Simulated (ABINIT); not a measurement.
Run report: WSi$_{2}$, geometry relaxation (part 3 of 3)

Continued. System: WSi$_{2}$ (3 atoms in the cell). Method: Kohn-Sham DFT of a periodic cell, PBEsol, JTH PAW PBE v2.0, no spin polarisation (ABINIT 10.8.3); cutoff 435.38 eV, 12×12×12 k-mesh, fermi-dirac of 0.05 eV. The structure derives from an entry of the Crystallography Open Database.

### The program's output, continued
```
 Cartesian coordinates (xcart) [bohr]
  2.12686831493663E-20 -7.52203486160953E-20  8.25342042604456E-20
  4.93950704395658E-17 -2.32871586344078E-16  9.83173684089104E+00
  3.50738406862105E-17 -1.26748712380208E-16  4.94270897948379E+00
 Reduced coordinates (xred)
 -6.83920490588863E-21  9.09960839603399E-21 -8.91215827817843E-21
  6.65455541305820E-01  6.65455541305820E-01 -3.03080866164941E-17
  3.34544458694180E-01  3.34544458694180E-01 -1.51435726701050E-17
 Cartesian forces (fcart) [Ha/bohr]; max,rms= 4.37590E-04 2.06282E-04 (free atoms)
 -0.00000000000000E+00 -0.00000000000000E+00 -0.00000000000000E+00
  6.90324424676015E-21  6.90324424676015E-21  4.37589569089270E-04
 -6.90324424676015E-21 -6.90324424676015E-21 -4.37589569089270E-04
 Gradient of E wrt nuclear positions in reduced coordinates (gred)
 -0.00000000000000E+00 -0.00000000000000E+00 -0.00000000000000E+00
 -3.23257169003529E-03 -3.23257169003529E-03  3.23257169003529E-03
  3.23257169003529E-03  3.23257169003529E-03 -3.23257169003529E-03
 Scale of Primitive Cell (acell) [bohr]
  8.53784483594626E+00  8.53784483594626E+00  8.53784483594626E+00
 Real space primitive translations (rprimd) [bohr]
 -3.02685745600090E+00  3.02685745600090E+00  7.38722291018741E+00
  3.02685745600090E+00 -3.02685745600090E+00  7.38722291018742E+00
  3.02685745600090E+00  3.02685745600090E+00 -7.38722291018741E+00
 Unitary Cell Volume (ucvol) [Bohr^3]=  2.70722987402924E+02
 Angles (23,13,12)= [degrees]
  1.38471644477914E+02  1.38471644477914E+02  6.01814157229194E+01
 Lengths [Bohr]
  8.53784483594626E+00  8.53784483594626E+00  8.53784483594626E+00
 Stress tensor in cartesian coordinates (strten) [Ha/bohr^3]
 -7.98502477420554E-07  0.00000000000000E+00  0.00000000000000E+00
  0.00000000000000E+00 -7.98502477413615E-07  0.00000000000000E+00
  0.00000000000000E+00  0.00000000000000E+00 -4.29408141361734E-06
 Total energy (etotal) [Ha]= -7.71069039963881E+01

 Difference of energy with previous step (new-old):
           Absolute (Ha)=-1.37763E-06
           Relative     =-1.78665E-08

--- Iteration: ( 5/60) Internal Cycle: (1/1)
--------------------------------------------------------------------------------

---SELF-CONSISTENT-FIELD CONVERGENCE--------------------------------------------

--- !BeginCycle
iteration_state: {dtset: 1, itime: 5, icycle: 1, }
solver: {iscf: 17, nstep: 100, nline: 4, wfoptalg: 10, }
tolerances: {tolvrs: 1.00E-09, }
...

     iter   Etot(hartree)      deltaE(h)  residm     nres2
 ETOT  1  -77.106905813159    -7.711E+01 2.810E-03 6.025E-04
 ETOT  2  -77.106904911901     9.013E-07 3.206E-05 4.315E-05
 ETOT  3  -77.106904839565     7.234E-08 1.763E-06 3.893E-06
 ETOT  4  -77.106904830097     9.467E-09 3.567E-07 1.142E-07
 ETOT  5  -77.106904826959     3.138E-09 9.165E-07 5.807E-09
 ETOT  6  -77.106904826066     8.926E-10 2.895E-07 1.373E-09
 ETOT  7  -77.106904825832     2.348E-10 7.589E-07 4.141E-10

 At SCF step    7       nres2   =  4.14E-10 < tolvrs=  1.00E-09 =>converged.

 Cartesian components of stress tensor (hartree/bohr^3)
  sigma(1 1)= -1.62158599E-06  sigma(3 2)=  0.00000000E+00
  sigma(2 2)= -1.62158599E-06  sigma(3 1)=  0.00000000E+00
  sigma(3 3)=  1.19741068E-06  sigma(2 1)=  0.00000000E+00

--- !ResultsGS
iteration_state: {dtset: 1, itime: 5, icycle: 1, }
comment   : Summary of ground state results
lattice_vectors:
- [ -3.0265034,   3.0265034,   7.3894683, ]
- [  3.0265034,  -3.0265034,   7.3894683, ]
- [  3.0265034,   3.0265034,  -7.3894683, ]
lattice_lengths: [   8.53954,    8.53954,    8.53954, ]
lattice_angles: [138.485, 138.485,  60.160, ] # degrees, (23, 13, 12)
lattice_volume:   2.7074193E+02
convergence: {deltae:  2.348E-10, res2:  4.141E-10, residm:  7.589E-07, diffor: null, }
etotal    :  -7.71069048E+01
entropy   :   0.00000000E+00
fermie    :   3.97736043E-01
cartesian_stress_tensor: # hartree/bohr^3
- [ -1.62158599E-06,   0.00000000E+00,   0.00000000E+00, ]
- [  0.00000000E+00,  -1.62158599E-06,   0.00000000E+00, ]
- [  0.00000000E+00,   0.00000000E+00,   1.19741068E-06, ]
pressure_GPa:   2.0063E-02
xred      :
- [ -6.0850E-21,   1.2568E-20,  -8.1021E-21,  W]
- [  6.6555E-01,   6.6555E-01,  -3.0286E-17, Si]
- [  3.3445E-01,   3.3445E-01,  -1.5163E-17, Si]
cartesian_forces: # hartree/bohr
- [ -0.00000000E+00,  -0.00000000E+00,  -0.00000000E+00, ]
- [ -3.67887251E-20,  -3.67887251E-20,   1.39927155E-04, ]
- [  3.67887251E-20,   3.67887251E-20,  -1.39927155E-04, ]
force_length_stats: {min:   0.00000000E+00, max:   1.39927155E-04, mean:   9.32847701E-05, }
...

 Integrated electronic density in atomic spheres:
 ------------------------------------------------
 Atom  Sphere_radius  Integrated_density
    1        2.41189         11.89169860
    2        1.90945          1.56762435
    3        1.90945          1.56762435

---OUTPUT-----------------------------------------------------------------------

 Cartesian coordinates (xcart) [bohr]
  3.19324756680187E-20 -8.09748176711310E-20  1.07777123955609E-19
 -4.74168216755736E-16  2.90849655889493E-16  9.83607692674274E+00
 -2.75476550047827E-16  1.83693373168069E-16  4.94285970791731E+00
 Reduced coordinates (xred)
 -6.08500184622477E-21  1.25680902408793E-20 -8.10214552574090E-21
  6.65546999076702E-01  6.65546999076702E-01 -3.02855368859308E-17
  3.34453000923298E-01  3.34453000923298E-01 -1.51632370217439E-17
 Cartesian forces (fcart) [Ha/bohr]; max,rms= 1.39927E-04 6.59623E-05 (free atoms)
 -0.00000000000000E+00 -0.00000000000000E+00 -0.00000000000000E+00
 -3.67887250579780E-20 -3.67887250579780E-20  1.39927155142939E-04
  3.67887250579780E-20  3.67887250579780E-20 -1.39927155142939E-04
 Gradient of E wrt nuclear positions in reduced coordinates (gred)
 -0.00000000000000E+00 -0.00000000000000E+00 -0.00000000000000E+00
 -1.03398727966287E-03 -1.03398727966287E-03  1.03398727966287E-03
  1.03398727966287E-03  1.03398727966287E-03 -1.03398727966287E-03
 Scale of Primitive Cell (acell) [bohr]
  8.53953673825677E+00  8.53953673825677E+00  8.53953673825677E+00
 Real space primitive translations (rprimd) [bohr]
 -3.02650340254334E+00  3.02650340254334E+00  7.38946831733003E+00
  3.02650340254334E+00 -3.02650340254334E+00  7.38946831733002E+00
  3.02650340254334E+00  3.02650340254334E+00 -7.38946831733002E+00
 Unitary Cell Volume (ucvol) [Bohr^3]=  2.70741927052531E+02
 Angles (23,13,12)= [degrees]
  1.38485333245296E+02  1.38485333245296E+02  6.01604954695915E+01
 Lengths [Bohr]
  8.53953673825677E+00  8.53953673825677E+00  8.53953673825677E+00
 Stress tensor in cartesian coordinates (strten) [Ha/bohr^3]
 -1.62158598535772E-06  0.00000000000000E+00  0.00000000000000E+00
  0.00000000000000E+00 -1.62158598532303E-06  0.00000000000000E+00
  0.00000000000000E+00  0.00000000000000E+00  1.19741068088999E-06
 Total energy (etotal) [Ha]= -7.71069048258316E+01

 Difference of energy with previous step (new-old):
           Absolute (Ha)=-8.29443E-07
           Relative     =-1.07571E-08

 At Broyd/MD step   5, gradients are converged :
  max grad (force/stress) = 1.6216E-04 < tolmxf= 2.0000E-04 ha/bohr (free atoms)

================================================================================

 ----iterations are completed or convergence reached----

 Mean square residual over all n,k,spin=   34.019E-11; max=  75.893E-08
 reduced coordinates (array xred) for    3 atoms
      -0.000000000000      0.000000000000     -0.000000000000
       0.665546999077      0.665546999077     -0.000000000000
       0.334453000923      0.334453000923     -0.000000000000
 rms dE/dt=  8.4425E-04; max dE/dt=  1.0340E-03; dE/dt below (all hartree)
    1       0.000000000000      0.000000000000      0.000000000000
    2      -0.001033987280     -0.001033987280      0.001033987280
    3       0.001033987280      0.001033987280     -0.001033987280

 cartesian coordinates (angstrom) at end:
    1      0.00000000000000    -0.00000000000000     0.00000000000000
    2     -0.00000000000000     0.00000000000000     5.20502775078992
    3     -0.00000000000000     0.00000000000000     2.61564871234602

 cartesian forces (hartree/bohr) at end:
    1     -0.00000000000000    -0.00000000000000    -0.00000000000000
    2     -0.00000000000000    -0.00000000000000     0.00013992715514
    3      0.00000000000000     0.00000000000000    -0.00013992715514
 frms,max,avg= 6.5962294E-05 1.3992716E-04   0.000E+00  0.000E+00  0.000E+00 h/b

 cartesian forces (eV/Angstrom) at end:
    1     -0.00000000000000    -0.00000000000000    -0.00000000000000
    2     -0.00000000000000    -0.00000000000000     0.00719534361841
    3      0.00000000000000     0.00000000000000    -0.00719534361841
 frms,max,avg= 3.3919175E-03 7.1953436E-03   0.000E+00  0.000E+00  0.000E+00 e/A
 length scales=  8.539536738257  8.539536738257  8.539536738257 bohr
              =  4.518928230489  4.518928230489  4.518928230489 angstroms
 Fermi (or HOMO) energy (hartree) =   0.39774   Average Vxc (hartree)=  -0.46220
 Eigenvalues (hartree) for nkpt= 163  k points:
 kpt#   1, nband= 15, wtk=  0.00058, kpt=  0.0000  0.0000  0.0000 (reduced coord)
  -2.31616   -1.00271   -1.00176   -1.00176   -0.12323    0.14257    0.25911    0.27211
   0.29158    0.29158    0.42029    0.50080    0.50505    0.51300    0.51300
      occupation numbers for kpt#   1
   2.00000    2.00000    2.00000    2.00000    2.00000    2.00000    2.00000    2.00000
   2.00000    2.00000    0.00001    0.00000    0.00000    0.00000    0.00000
 prteigrs : prtvol=0 or 1, do not print more k-points.

--- !EnergyTerms
iteration_state     : {dtset: 1, itime: 5, icycle: 1, }
comment             : Components of total free energy in Hartree
kinetic             :  1.02653107980753E+01
hartree             :  1.59304155958670E+01
xc                  : -1.25373665842753E+01
Ewald energy        : -6.28020275435613E+01
psp_core            :  4.59410221179102E+00
local_psp           : -3.94141651570028E+01
PAW spherical_terms :  6.85689378735576E+00
internal            : -7.71068368917504E+01
'-kT*entropy'       : -6.78208751321826E-05
total_energy        : -7.71069047126256E+01
total_energy_eV     : -2.09818576636731E+03
...

--- !EnergyTermsDC
iteration_state     : {dtset: 1, itime: 5, icycle: 1, }
comment             : '"Double-counting" decomposition of free energy'
band_energy         : -7.77798314071057E+00
Ewald energy        : -6.28020275435613E+01
psp_core            :  4.59410221179102E+00
xc_dc               : -2.05162515208824E+01
PAW spherical_terms :  9.39532298840680E+00
internal            : -7.71068370049565E+01
'-kT*entropy'       : -6.78208751321826E-05
total_energy_dc     : -7.71069048258316E+01
total_energy_dc_eV  : -2.09818576944780E+03
...

--- !EnergyTermsWithPAWCore
iteration_state     : {dtset: 1, itime: 5, icycle: 1, }
comment             : 'Components of total free energy, including PAW core contributions'
Total energy        : -1.67173274004167E+04
Total energy DC     : -1.67173274005299E+04
Total energy (eV)   : -4.54901652893261E+05
Total energy DC (eV): -4.54901652896342E+05
...

 rms coord change=  1.6467E-04   atom, delta coord (reduced):
     1       -0.000000000000      0.000000000000     -0.000000000000
     2        0.000246999077      0.000246999077     -0.000000000000
     3       -0.000246999077     -0.000246999077      0.000000000000

 Cartesian components of stress tensor (hartree/bohr^3)
  sigma(1 1)= -1.62158599E-06  sigma(3 2)=  0.00000000E+00
  sigma(2 2)= -1.62158599E-06  sigma(3 1)=  0.00000000E+00
  sigma(3 3)=  1.19741068E-06  sigma(2 1)=  0.00000000E+00

-Cartesian components of stress tensor (GPa)         [Pressure=  2.0063E-02 GPa]
- sigma(1 1)= -4.77087068E-02  sigma(3 2)=  0.00000000E+00
- sigma(2 2)= -4.77087068E-02  sigma(3 1)=  0.00000000E+00
- sigma(3 3)=  3.52290385E-02  sigma(2 1)=  0.00000000E+00

== END DATASET(S) ==============================================================
================================================================================

 -outvars: echo values of variables after computation  --------
            acell      8.5395367383E+00  8.5395367383E+00  8.5395367383E+00 Bohr
           etotal     -7.7106904826E+01
            fcart     -0.0000000000E+00 -0.0000000000E+00 -0.0000000000E+00
                      -3.6788725058E-20 -3.6788725058E-20  1.3992715514E-04
                       3.6788725058E-20  3.6788725058E-20 -1.3992715514E-04
            rprim     -3.5441072453E-01  3.5441072453E-01  8.6532426100E-01
                       3.5441072453E-01 -3.5441072453E-01  8.6532426100E-01
                       3.5441072453E-01  3.5441072453E-01 -8.6532426100E-01
           strten     -1.6215859854E-06 -1.6215859853E-06  1.1974106809E-06
                       0.0000000000E+00  0.0000000000E+00  0.0000000000E+00
           xangst      1.6897938400E-20 -4.2850028140E-20  5.7033197815E-20
                      -2.5091901427E-16  1.5391100959E-16  5.2050277508E+00
                      -1.4577591232E-16  9.7206346808E-17  2.6156487123E+00
             xred     -6.0850018462E-21  1.2568090241E-20 -8.1021455257E-21
                       6.6554699908E-01  6.6554699908E-01 -3.0285536886E-17
                       3.3445300092E-01  3.3445300092E-01 -1.5163237022E-17
 Calculation completed.
```

### Trajectory as extended XYZ (Å, eV, eV/Å), 5 frames, from step=0 to step=4
```
3
Lattice="-1.6069 1.6069 3.9150 1.6069 -1.6069 3.9150 1.6069 1.6069 -3.9150" Properties=species:S:1:pos:R:3:forces:R:3 step=0 energy=-2098.18396
W     0.0000    0.0000    0.0000    0.0000   0.0000   0.0000
Si    0.0000    0.0000    5.2092    0.0000   0.0000   0.0276
Si    0.0000    0.0000    2.6207    0.0000   0.0000  -0.0276
3
Lattice="-1.6038 1.6038 3.9097 1.6038 -1.6038 3.9097 1.6038 1.6038 -3.9097" Properties=species:S:1:pos:R:3:forces:R:3 step=1 energy=-2098.18549
W     0.0000    0.0000    0.0000    0.0000   0.0000   0.0000
Si    0.0000    0.0000    5.2026    0.0000   0.0000   0.0354
Si    0.0000    0.0000    2.6169    0.0000   0.0000  -0.0354
3
Lattice="-1.6020 1.6020 3.9084 1.6020 -1.6020 3.9084 1.6020 1.6020 -3.9084" Properties=species:S:1:pos:R:3:forces:R:3 step=2 energy=-2098.18571
W     0.0000    0.0000    0.0000    0.0000   0.0000   0.0000
Si    0.0000    0.0000    5.2014    0.0000   0.0000   0.0303
Si    0.0000    0.0000    2.6155    0.0000   0.0000  -0.0303
3
Lattice="-1.6017 1.6017 3.9091 1.6017 -1.6017 3.9091 1.6017 1.6017 -3.9091" Properties=species:S:1:pos:R:3:forces:R:3 step=3 energy=-2098.18575
W     0.0000    0.0000    0.0000    0.0000   0.0000   0.0000
Si    0.0000    0.0000    5.2027    0.0000   0.0000   0.0225
Si    0.0000    0.0000    2.6156    0.0000   0.0000  -0.0225
3
Lattice="-1.6016 1.6016 3.9103 1.6016 -1.6016 3.9103 1.6016 1.6016 -3.9103" Properties=species:S:1:pos:R:3:forces:R:3 step=4 energy=-2098.18577
W     0.0000    0.0000    0.0000    0.0000   0.0000   0.0000
Si    0.0000    0.0000    5.2050    0.0000   0.0000   0.0072
Si    0.0000    0.0000    2.6156    0.0000   0.0000  -0.0072
```

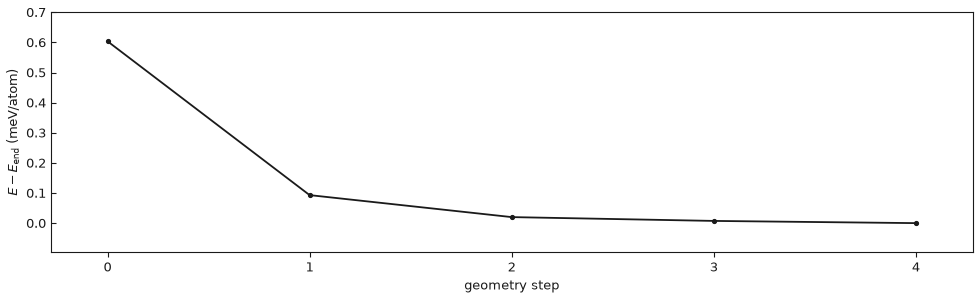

Figure 1. Progress of the relaxation, step by step (steps are counted from 0). The energy falls by 0.6 meV per atom in 4 geometry steps. The largest force component goes from 0.028 to 0.0072 eV/Å. The atoms keep their places relative to the cell (all moves are under 0.005 Å). 

The run was set up as follows.

### The input
```
# Pseudopotentials
pp_dirpath "./"
pseudos "W.GGA_PBE-JTH.xml, Si.GGA_PBE-JTH.xml"

# Structure
acell 3*1.0 Angstrom
rprim
    -1.6069000000     1.6069000000     3.9149500000
     1.6069000000    -1.6069000000     3.9149500000
     1.6069000000     1.6069000000    -3.9149500000
ntypat 2
znucl 74 14
natom 3
typat 1 2 2
xred
     0.0000000000     0.0000000000     0.0000000000
     0.6653000000     0.6653000000     0.0000000000
     0.3347000000     0.3347000000     0.0000000000
chkprim 0
chksymtnons 0
tolsym 1.0e-6

# Plane-wave basis
ecut 435.382180 eV
pawecutdg 32.0
pawxcdev 0

# k points
kptopt 1
ngkpt 12 12 12
nshiftk 1
shiftk 0.0 0.0 0.0

# Exchange and correlation
ixc -116133

# Bands and occupations
nband 15
occopt 3
tsmear 0.05 eV

# SCF cycle
nstep 100
tolvrs 1.0e-9

# Output
iomode 3
prtwf 0
prtden 0
prteig 0
prtebands 0

# Relaxation
ionmov 2
ntime 60
tolmxf 0.0002
optcell 2
dilatmx 1.08
ecutsm 0.5
```

Command:
```bash
abinit run.abi > log 2>&1
```

### Results in brief

| quantity | value |
| --- | --- |
| outcome | converged |
| space group (tolerance 0.01 Å) | I4/mmm (139) |
| electrons treated | 22 |
| free energy | −2098.1858 eV |
| Fermi energy | 10.823 eV |
| gap on the k-point mesh | none (metallic) |
| pressure | 0.02 GPa |
| final volume | 40.12 Å³ |
| largest force (length of the vector) at the end | 0.007 eV/Å |
| final cell | a = 4.519 Å, b = 4.519 Å, c = 4.519 Å, α = 138.49°, β = 138.49°, γ = 60.16° |
| hardware | 1 thread of Arm Neoverse V2, 24 GiB of memory available, shared host |

### Notes

Spin–orbit coupling is left out, which matters for W.
